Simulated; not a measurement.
```
W
1.0
     3.18356    0.00000    0.00000
     0.00000    3.18356    0.00000
     0.00000    0.00000   19.55068
W
7
Direct
  0.50000 0.50000 0.25575
  0.00000 0.00000 0.33716
  0.50000 0.50000 0.41858
  0.00000 0.00000 0.50000
  0.50000 0.50000 0.58142
  0.00000 0.00000 0.66284
  0.50000 0.50000 0.74425
```

Not relaxed (largest force component 1.8 eV/Å).

Level of theory: DFT PBE, scalar-relativistic, plane waves, PAW.

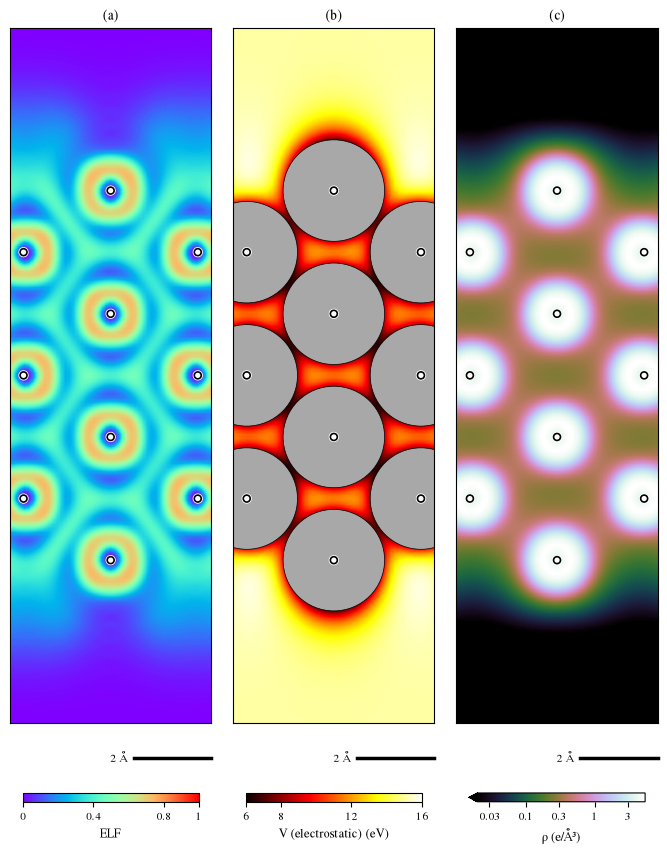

W (slab). (a) ELF; (b) electrostatic potential (local pseudopotential plus Hartree) felt by an electron; (c) valence charge density (pseudo) on the (11̄0) plane of the calculation cell, a cut from vacuum to vacuum. Circles mark the nuclei in the plane (W). Grey discs cover the atomic cores in the potential map.

Core electrons are frozen (PAW), and the valence fields are smoothed inside the atomic spheres.

**Read the bonding off the picture.**

Atoms in the plane: W.
W–W (2.76 Å): ρ at the midpoint is about 0.43 e/Å³; the ELF is about 0.45 at the midpoint.
The density dies away to nearly zero in the vacuum.
The features right at W lie inside the PAW spheres, where the map follows smoothed inner orbitals and isn't to be read closely.

**Does the calculation give a band gap?**

It has no gap at the Fermi level in this calculation.

Run time: the PBE single point behind this (7 atoms in its input) needed 31 s on one thread of virtual AMD Turin (Zen 5), with a peak memory of 0.52 GiB. The command was `dft run input.yaml --threads 1 --pin off --max-ram 2560MiB --backend cpu --events-out ev --progress --plain --runs-dir out`. The host was shared, so the time is rough. The program was a development build.
